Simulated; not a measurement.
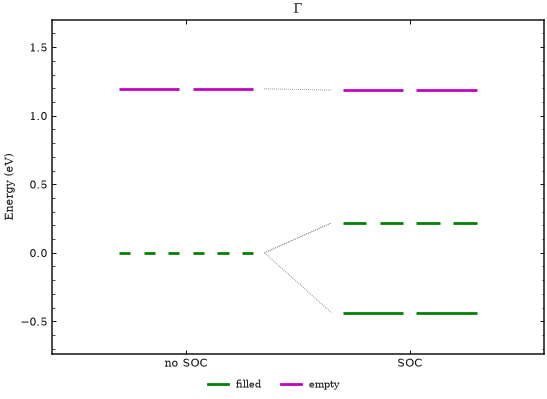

Levels at Γ, each bar one state with spin counted. Zero is the valence top without spin-orbit coupling, and the two sets are aligned on the mean of the six top valence states at Γ.

System: zincblende AgI, space group F-43m (No. 216), 2 atoms in the primitive cell; cubic a = 6.473 Å. Run without spin-orbit coupling: PBEsol, all-electron LAPW, 5×5×5 k mesh, Fermi-Dirac smearing of 0.05 eV. Run with it: PBEsol, all-electron LAPW, relativistic spinors, 5×5×5 k mesh, Fermi-Dirac smearing of 0.05 eV. Neither carries moments.

Q: How does spin-orbit coupling split the valence top at Γ?

A: The threefold valence top at Γ (six states with spin) splits into a fourfold level on top and a twofold one 0.65 eV below it, the split-off level.

Q: What happens to the direct gaps?

A: The vertical gap goes from 1.20 to 0.97 eV at Γ. A third of the splitting is 0.22 eV, which accounts for the change at Γ: the fourfold level rises by about that much.

Q: And the smallest gap over all k points computed?

A: It narrows from 1.20 eV (valence top at Γ, conduction bottom at Γ) to 0.97 eV.

LDA, GGA and most meta-GGA functionals understate gaps.

Wall time of the runs with 2 atoms in the input: PBEsol band structure, 12 s; PBEsol band structure with spin-orbit coupling, 67 s. They ran on one thread of Arm Neoverse V2. The times give a sense of scale, and aren't a controlled comparison. The hosts were shared, so the times are rough. The program was a development build.
